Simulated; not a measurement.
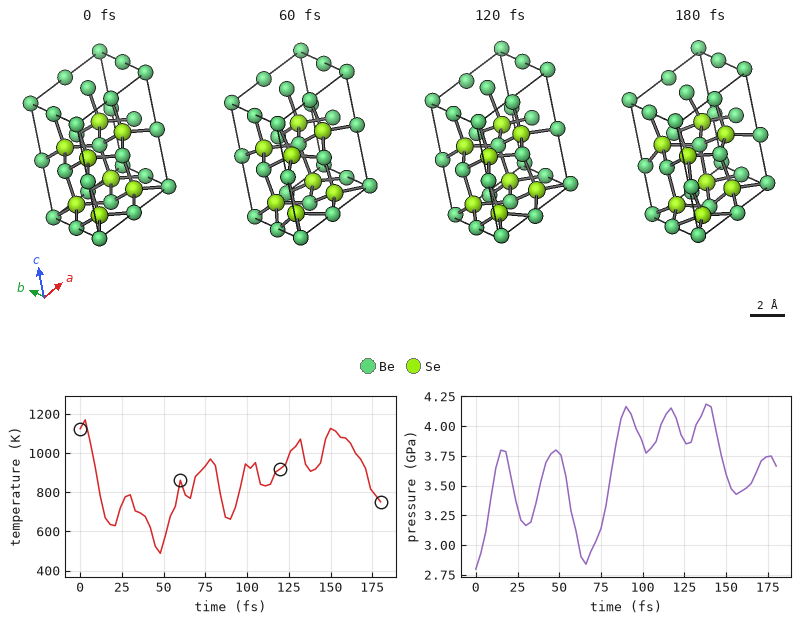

A Born-Oppenheimer molecular dynamics run of a 16-atom cell of BeSe (set up in F-43m), 180 fs long. Frames and the history of the run. The picture is a ball-and-stick view of the reduced simulation cell, seen slightly off an axis. Bonds to atoms that aren't drawn are left out. Lengths and directions refer to the drawn axes.

These are results of DFT PBE, scalar-relativistic, plane waves, PAW, not measurements. Run with plane-wave cutoff 420 eV; k-point mesh 2 × 2 × 2; Fermi-Dirac smearing 0.103 eV; volume 1.04 times that of the reference cell; Langevin thermostat (NVT); set temperature 1200 K; time step 3 fs; friction 0.005 per fs.

Q: What happens in this trajectory?

A: Over the second half the temperature averages 933 K (spread ±115 K). The potential energy in the second half lies on average 123 meV per atom above the first frame. The mean pressure there is 3.8 GPa. In the second half of the run the atoms are, in the root-mean-square, this far from where they began (common drift taken out): Be 0.24 Å, Se 0.21 Å. The run lasts only 180 fs, too short to tell vibration from diffusion. The time step of 3 fs is long for the fastest vibrations here (lightest element beryllium).

The run took about 10 core-minutes on a shared host.
